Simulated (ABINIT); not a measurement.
Run report: SnO₂, geometry relaxation (part 2 of 4)

SnO₂ (6 atoms in the cell); Kohn-Sham DFT of a periodic cell, LDA, JTH PAW LDA v2.0, no spin polarisation (ABINIT 10.8.3); cutoff 625.86 eV, 5×5×7 k-mesh, fermi-dirac of 0.05 eV. The structure derives from an entry of the Crystallography Open Database.

Geometry of the input (Å; fractional positions):
```
4.7380  0.0000  0.0000
0.0000  4.7380  0.0000
0.0000  0.0000  3.1865
Sn 0.5000  0.5000  0.5000
Sn 0.0000  0.0000  0.0000
O  0.8071  0.1929  0.5000
O  0.6929  0.6929  0.0000
O  0.1929  0.8071  0.5000
O  0.3071  0.3071  0.0000
```

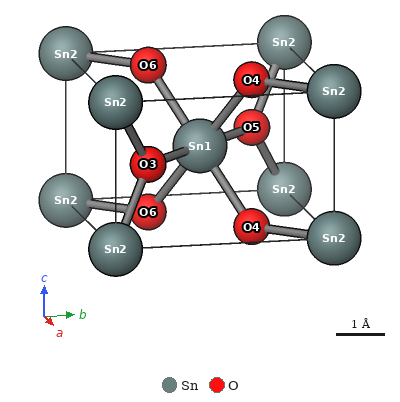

Fig. 1: The starting structure (ball-and-stick view of the cell of the calculation, seen slightly off an axis; atoms are numbered from 1 in the order of the input).

Log, continued:
```
 Cartesian components of stress tensor (hartree/bohr^3)
  sigma(1 1)=  2.88864430E-05  sigma(3 2)=  0.00000000E+00
  sigma(2 2)=  2.88864430E-05  sigma(3 1)=  0.00000000E+00
  sigma(3 3)= -8.64179224E-07  sigma(2 1)=  0.00000000E+00

--- !ResultsGS
iteration_state: {dtset: 1, itime: 2, icycle: 1, }
comment   : Summary of ground state results
lattice_vectors:
- [  8.9387384,   0.0000000,   0.0000000, ]
- [  0.0000000,   8.9387384,   0.0000000, ]
- [  0.0000000,   0.0000000,   6.0170275, ]
lattice_lengths: [   8.93874,    8.93874,    6.01703, ]
lattice_angles: [ 90.000,  90.000,  90.000, ] # degrees, (23, 13, 12)
lattice_volume:   4.8076679E+02
convergence: {deltae:  3.951E-12, res2:  2.559E-10, residm:  9.417E-05, diffor: null, }
etotal    :  -2.04397603E+02
entropy   :   0.00000000E+00
fermie    :   2.05942690E-01
cartesian_stress_tensor: # hartree/bohr^3
- [  2.88864430E-05,   0.00000000E+00,   0.00000000E+00, ]
- [  0.00000000E+00,   2.88864430E-05,   0.00000000E+00, ]
- [  0.00000000E+00,   0.00000000E+00,  -8.64179224E-07, ]
pressure_GPa:  -5.5810E-01
xred      :
- [  5.0000E-01,   5.0000E-01,   5.0000E-01, Sn]
- [  0.0000E+00,  -7.2131E-21,   7.2519E-33, Sn]
- [  8.0689E-01,   1.9311E-01,   5.0000E-01,  O]
- [  6.9311E-01,   6.9311E-01,   7.2519E-33,  O]
- [  1.9311E-01,   8.0689E-01,   5.0000E-01,  O]
- [  3.0689E-01,   3.0689E-01,   7.2519E-33,  O]
cartesian_forces: # hartree/bohr
- [ -0.00000000E+00,   3.61400724E-20,  -0.00000000E+00, ]
- [ -0.00000000E+00,   3.61400724E-20,  -0.00000000E+00, ]
- [ -1.66198398E-03,   1.66198398E-03,  -0.00000000E+00, ]
- [  1.66198398E-03,   1.66198398E-03,  -0.00000000E+00, ]
- [  1.66198398E-03,  -1.66198398E-03,  -0.00000000E+00, ]
- [ -1.66198398E-03,  -1.66198398E-03,  -0.00000000E+00, ]
force_length_stats: {min:   3.61400724E-20, max:   2.35040029E-03, mean:   1.56693352E-03, }
...

 Integrated electronic density in atomic spheres:
 ------------------------------------------------
 Atom  Sphere_radius  Integrated_density
    1        2.51086         12.24848839
    2        2.51086         12.24848839
    3        1.41465          4.56651431
    4        1.41465          4.56651431
    5        1.41465          4.56651431
    6        1.41465          4.56651431

---OUTPUT-----------------------------------------------------------------------

 Cartesian coordinates (xcart) [bohr]
  4.46936922094322E+00  4.46936922094322E+00  3.00851377245498E+00
  0.00000000000000E+00 -6.44758955630410E-20  4.36350620825174E-32
  7.21253886054285E+00  1.72619958134359E+00  3.00851377245498E+00
  6.19556880228681E+00  6.19556880228681E+00  4.36350620825174E-32
  1.72619958134359E+00  7.21253886054285E+00  3.00851377245498E+00
  2.74316963959963E+00  2.74316963959963E+00  4.36350620825174E-32
 Reduced coordinates (xred)
  5.00000000000000E-01  5.00000000000000E-01  5.00000000000000E-01
  0.00000000000000E+00 -7.21308672160161E-21  7.25192992002005E-33
  8.06885547377165E-01  1.93114452622835E-01  5.00000000000000E-01
  6.93114452622835E-01  6.93114452622835E-01  7.25192992002005E-33
  1.93114452622835E-01  8.06885547377165E-01  5.00000000000000E-01
  3.06885547377165E-01  3.06885547377165E-01  7.25192992002005E-33
 Cartesian forces (fcart) [Ha/bohr]; max,rms= 1.66198E-03 1.10799E-03 (free atoms)
 -0.00000000000000E+00  3.61400724161835E-20 -0.00000000000000E+00
 -0.00000000000000E+00  3.61400724161835E-20 -0.00000000000000E+00
 -1.66198398086211E-03  1.66198398086211E-03 -0.00000000000000E+00
  1.66198398086211E-03  1.66198398086211E-03 -0.00000000000000E+00
  1.66198398086211E-03 -1.66198398086211E-03 -0.00000000000000E+00
 -1.66198398086211E-03 -1.66198398086211E-03 -0.00000000000000E+00
 Gradient of E wrt nuclear positions in reduced coordinates (gred)
 -0.00000000000000E+00 -3.23046654599099E-19 -0.00000000000000E+00
 -0.00000000000000E+00 -3.23046654599099E-19 -0.00000000000000E+00
  1.48560400995316E-02 -1.48560400995316E-02 -0.00000000000000E+00
 -1.48560400995316E-02 -1.48560400995316E-02 -0.00000000000000E+00
 -1.48560400995316E-02  1.48560400995316E-02 -0.00000000000000E+00
  1.48560400995316E-02  1.48560400995316E-02  0.00000000000000E+00
 Scale of Primitive Cell (acell) [bohr]
  8.93873844188644E+00  8.93873844188644E+00  6.01702754490997E+00
 Real space primitive translations (rprimd) [bohr]
  8.93873844188644E+00  0.00000000000000E+00  0.00000000000000E+00
  0.00000000000000E+00  8.93873844188644E+00  0.00000000000000E+00
  0.00000000000000E+00  0.00000000000000E+00  6.01702754490997E+00
 Unitary Cell Volume (ucvol) [Bohr^3]=  4.80766788225691E+02
 Angles (23,13,12)= [degrees]
  9.00000000000000E+01  9.00000000000000E+01  9.00000000000000E+01
 Lengths [Bohr]
  8.93873844188644E+00  8.93873844188644E+00  6.01702754490997E+00
 Stress tensor in cartesian coordinates (strten) [Ha/bohr^3]
  2.88864430226504E-05  0.00000000000000E+00  0.00000000000000E+00
  0.00000000000000E+00  2.88864430226538E-05  0.00000000000000E+00
  0.00000000000000E+00  0.00000000000000E+00 -8.64179223866376E-07
 Total energy (etotal) [Ha]= -2.04397603001591E+02

 Difference of energy with previous step (new-old):
           Absolute (Ha)=-9.89467E-05
           Relative     =-4.84089E-07

--- Iteration: ( 3/60) Internal Cycle: (1/1)
--------------------------------------------------------------------------------

---SELF-CONSISTENT-FIELD CONVERGENCE--------------------------------------------

--- !BeginCycle
iteration_state: {dtset: 1, itime: 3, icycle: 1, }
solver: {iscf: 17, nstep: 100, nline: 4, wfoptalg: 10, }
tolerances: {tolvrs: 1.00E-09, }
...

     iter   Etot(hartree)      deltaE(h)  residm     nres2
 ETOT  1  -204.39917382942    -2.044E+02 1.146E-01 5.650E-01
 ETOT  2  -204.39777942843     1.394E-03 4.816E-03 8.594E-02
 ETOT  3  -204.39768015029     9.928E-05 3.348E-04 1.178E-02
 ETOT  4  -204.39767436019     5.790E-06 2.401E-04 2.418E-03
 ETOT  5  -204.39767326403     1.096E-06 2.374E-04 1.051E-04
 ETOT  6  -204.39767319959     6.444E-08 2.277E-04 1.038E-05
 ETOT  7  -204.39767319699     2.610E-09 2.188E-04 1.474E-06
 ETOT  8  -204.39767319401     2.979E-09 2.048E-04 6.046E-08
 ETOT  9  -204.39767319403    -2.680E-11 1.931E-04 6.791E-09
 ETOT 10  -204.39767319403     2.899E-12 1.765E-04 4.713E-10

 At SCF step   10       nres2   =  4.71E-10 < tolvrs=  1.00E-09 =>converged.

 Cartesian components of stress tensor (hartree/bohr^3)
  sigma(1 1)= -4.24742232E-06  sigma(3 2)=  0.00000000E+00
  sigma(2 2)= -4.24742232E-06  sigma(3 1)=  0.00000000E+00
  sigma(3 3)= -2.19700662E-05  sigma(2 1)=  0.00000000E+00

--- !ResultsGS
iteration_state: {dtset: 1, itime: 3, icycle: 1, }
comment   : Summary of ground state results
lattice_vectors:
- [  8.9173999,   0.0000000,   0.0000000, ]
- [  0.0000000,   8.9173999,   0.0000000, ]
- [  0.0000000,   0.0000000,   6.0162264, ]
lattice_lengths: [   8.91740,    8.91740,    6.01623, ]
lattice_angles: [ 90.000,  90.000,  90.000, ] # degrees, (23, 13, 12)
lattice_volume:   4.7841046E+02
convergence: {deltae:  2.899E-12, res2:  4.713E-10, residm:  1.765E-04, diffor: null, }
etotal    :  -2.04397673E+02
entropy   :   0.00000000E+00
fermie    :   2.08741833E-01
cartesian_stress_tensor: # hartree/bohr^3
- [ -4.24742232E-06,   0.00000000E+00,   0.00000000E+00, ]
- [  0.00000000E+00,  -4.24742232E-06,   0.00000000E+00, ]
- [  0.00000000E+00,   0.00000000E+00,  -2.19700662E-05, ]
pressure_GPa:   2.9877E-01
xred      :
- [  5.0000E-01,   5.0000E-01,   5.0000E-01, Sn]
- [  0.0000E+00,   8.3735E-21,   9.0796E-33, Sn]
- [  8.0641E-01,   1.9359E-01,   5.0000E-01,  O]
- [  6.9359E-01,   6.9359E-01,   9.0796E-33,  O]
- [  1.9359E-01,   8.0641E-01,   5.0000E-01,  O]
- [  3.0641E-01,   3.0641E-01,   9.0796E-33,  O]
cartesian_forces: # hartree/bohr
- [  3.61400724E-20,  -0.00000000E+00,  -0.00000000E+00, ]
- [  3.61400724E-20,  -0.00000000E+00,  -0.00000000E+00, ]
- [ -8.18971831E-04,   8.18971831E-04,  -0.00000000E+00, ]
- [  8.18971831E-04,   8.18971831E-04,  -0.00000000E+00, ]
- [  8.18971831E-04,  -8.18971831E-04,  -0.00000000E+00, ]
- [ -8.18971831E-04,  -8.18971831E-04,  -0.00000000E+00, ]
force_length_stats: {min:   3.61400724E-20, max:   1.15820107E-03, mean:   7.72134047E-04, }
...

 Integrated electronic density in atomic spheres:
 ------------------------------------------------
 Atom  Sphere_radius  Integrated_density
    1        2.51086         12.25265032
    2        2.51086         12.25265032
    3        1.41465          4.57026298
    4        1.41465          4.57026298
    5        1.41465          4.57026298
    6        1.41465          4.57026298

---OUTPUT-----------------------------------------------------------------------

 Cartesian coordinates (xcart) [bohr]
  4.45869996588138E+00  4.45869996588138E+00  3.00811321355466E+00
  0.00000000000000E+00  7.46700114193798E-20  5.46250097016626E-32
  7.19107270376242E+00  1.72632722800034E+00  3.00811321355466E+00
  6.18502719388172E+00  6.18502719388172E+00  5.46250097016626E-32
  1.72632722800034E+00  7.19107270376242E+00  3.00811321355466E+00
  2.73237273788104E+00  2.73237273788104E+00  5.46250097016626E-32
 Reduced coordinates (xred)
  5.00000000000000E-01  5.00000000000000E-01  5.00000000000000E-01
  0.00000000000000E+00  8.37351828904899E-21  9.07961333628011E-33
  8.06409128085490E-01  1.93590871914510E-01  5.00000000000000E-01
  6.93590871914509E-01  6.93590871914509E-01  9.07961333628011E-33
  1.93590871914510E-01  8.06409128085490E-01  5.00000000000000E-01
  3.06409128085490E-01  3.06409128085490E-01  9.07961333628011E-33
 Cartesian forces (fcart) [Ha/bohr]; max,rms= 8.18972E-04 5.45981E-04 (free atoms)
  3.61400724161835E-20 -0.00000000000000E+00 -0.00000000000000E+00
  3.61400724161835E-20 -0.00000000000000E+00 -0.00000000000000E+00
 -8.18971831069205E-04  8.18971831069205E-04 -0.00000000000000E+00
  8.18971831069205E-04  8.18971831069205E-04 -0.00000000000000E+00
  8.18971831069205E-04 -8.18971831069205E-04 -0.00000000000000E+00
 -8.18971831069205E-04 -8.18971831069205E-04 -0.00000000000000E+00
 Gradient of E wrt nuclear positions in reduced coordinates (gred)
 -3.22275479297976E-19 -0.00000000000000E+00 -0.00000000000000E+00
 -3.22275479297976E-19 -0.00000000000000E+00 -0.00000000000000E+00
  7.30309935049216E-03 -7.30309935049216E-03 -0.00000000000000E+00
 -7.30309935049216E-03 -7.30309935049216E-03 -0.00000000000000E+00
 -7.30309935049216E-03  7.30309935049216E-03 -0.00000000000000E+00
  7.30309935049216E-03  7.30309935049216E-03  0.00000000000000E+00
 Scale of Primitive Cell (acell) [bohr]
  8.91739993176277E+00  8.91739993176277E+00  6.01622642710932E+00
 Real space primitive translations (rprimd) [bohr]
  8.91739993176277E+00  0.00000000000000E+00  0.00000000000000E+00
  0.00000000000000E+00  8.91739993176277E+00  0.00000000000000E+00
  0.00000000000000E+00  0.00000000000000E+00  6.01622642710932E+00
 Unitary Cell Volume (ucvol) [Bohr^3]=  4.78410455091315E+02
 Angles (23,13,12)= [degrees]
  9.00000000000000E+01  9.00000000000000E+01  9.00000000000000E+01
 Lengths [Bohr]
  8.91739993176277E+00  8.91739993176277E+00  6.01622642710932E+00
 Stress tensor in cartesian coordinates (strten) [Ha/bohr^3]
 -4.24742232293593E-06  0.00000000000000E+00  0.00000000000000E+00
  0.00000000000000E+00 -4.24742232293246E-06  0.00000000000000E+00
  0.00000000000000E+00  0.00000000000000E+00 -2.19700661935034E-05
 Total energy (etotal) [Ha]= -2.04397673194030E+02

 Difference of energy with previous step (new-old):
           Absolute (Ha)=-7.01924E-05
           Relative     =-3.43411E-07

--- Iteration: ( 4/60) Internal Cycle: (1/1)
--------------------------------------------------------------------------------

---SELF-CONSISTENT-FIELD CONVERGENCE--------------------------------------------

--- !BeginCycle
iteration_state: {dtset: 1, itime: 4, icycle: 1, }
solver: {iscf: 17, nstep: 100, nline: 4, wfoptalg: 10, }
tolerances: {tolvrs: 1.00E-09, }
...

     iter   Etot(hartree)      deltaE(h)  residm     nres2
 ETOT  1  -204.39775608037    -2.044E+02 1.759E-04 2.306E-02
 ETOT  2  -204.39768896967     6.711E-05 1.440E-04 1.210E-03
 ETOT  3  -204.39768496541     4.004E-06 1.177E-04 1.702E-04
 ETOT  4  -204.39768469100     2.744E-07 1.128E-04 1.626E-05
 ETOT  5  -204.39768466155     2.944E-08 8.970E-05 1.425E-06
 ETOT  6  -204.39768465811     3.439E-09 8.546E-05 1.286E-07
 ETOT  7  -204.39768465788     2.341E-10 6.735E-05 2.190E-08
 ETOT  8  -204.39768465785     2.419E-11 6.369E-05 1.129E-09
 ETOT  9  -204.39768465786    -5.400E-13 4.988E-05 1.105E-10

 At SCF step    9       nres2   =  1.11E-10 < tolvrs=  1.00E-09 =>converged.

 Cartesian components of stress tensor (hartree/bohr^3)
  sigma(1 1)= -5.66034511E-06  sigma(3 2)=  0.00000000E+00
  sigma(2 2)= -5.66034511E-06  sigma(3 1)=  0.00000000E+00
  sigma(3 3)= -1.38769210E-05  sigma(2 1)=  0.00000000E+00

--- !ResultsGS
iteration_state: {dtset: 1, itime: 4, icycle: 1, }
comment   : Summary of ground state results
lattice_vectors:
- [  8.9141378,   0.0000000,   0.0000000, ]
- [  0.0000000,   8.9141378,   0.0000000, ]
- [  0.0000000,   0.0000000,   6.0198688, ]
lattice_lengths: [   8.91414,    8.91414,    6.01987, ]
lattice_angles: [ 90.000,  90.000,  90.000, ] # degrees, (23, 13, 12)
lattice_volume:   4.7834993E+02
convergence: {deltae: -5.400E-13, res2:  1.105E-10, residm:  4.988E-05, diffor: null, }
etotal    :  -2.04397685E+02
entropy   :   0.00000000E+00
fermie    :   2.08725178E-01
cartesian_stress_tensor: # hartree/bohr^3
- [ -5.66034511E-06,   0.00000000E+00,   0.00000000E+00, ]
- [  0.00000000E+00,  -5.66034511E-06,   0.00000000E+00, ]
- [  0.00000000E+00,   0.00000000E+00,  -1.38769210E-05, ]
pressure_GPa:   2.4711E-01
xred      :
- [  5.0000E-01,   5.0000E-01,   5.0000E-01, Sn]
- [  6.7435E-21,   8.4010E-21,   1.0572E-32, Sn]
- [  8.0622E-01,   1.9378E-01,   5.0000E-01,  O]
- [  6.9378E-01,   6.9378E-01,   1.0572E-32,  O]
- [  1.9378E-01,   8.0622E-01,   5.0000E-01,  O]
- [  3.0622E-01,   3.0622E-01,   1.0572E-32,  O]
cartesian_forces: # hartree/bohr
- [  9.03501810E-21,  -0.00000000E+00,   2.62085747E-31, ]
- [  9.03501810E-21,  -0.00000000E+00,   2.62085747E-31, ]
- [ -3.86300271E-04,   3.86300271E-04,  -7.86257242E-31, ]
- [  3.86300271E-04,   3.86300271E-04,   2.62085747E-31, ]
- [  3.86300271E-04,  -3.86300271E-04,   0.00000000E+00, ]
- [ -3.86300271E-04,  -3.86300271E-04,   0.00000000E+00, ]
force_length_stats: {min:   9.03501810E-21, max:   5.46311082E-04, mean:   3.64207388E-04, }
...

 Integrated electronic density in atomic spheres:
 ------------------------------------------------
 Atom  Sphere_radius  Integrated_density
    1        2.51086         12.25180673
    2        2.51086         12.25180673
    3        1.41465          4.56982397
    4        1.41465          4.56982397
    5        1.41465          4.56982397
    6        1.41465          4.56982397

---OUTPUT-----------------------------------------------------------------------
```

The command was `abinit run.abi > log 2>&1`.
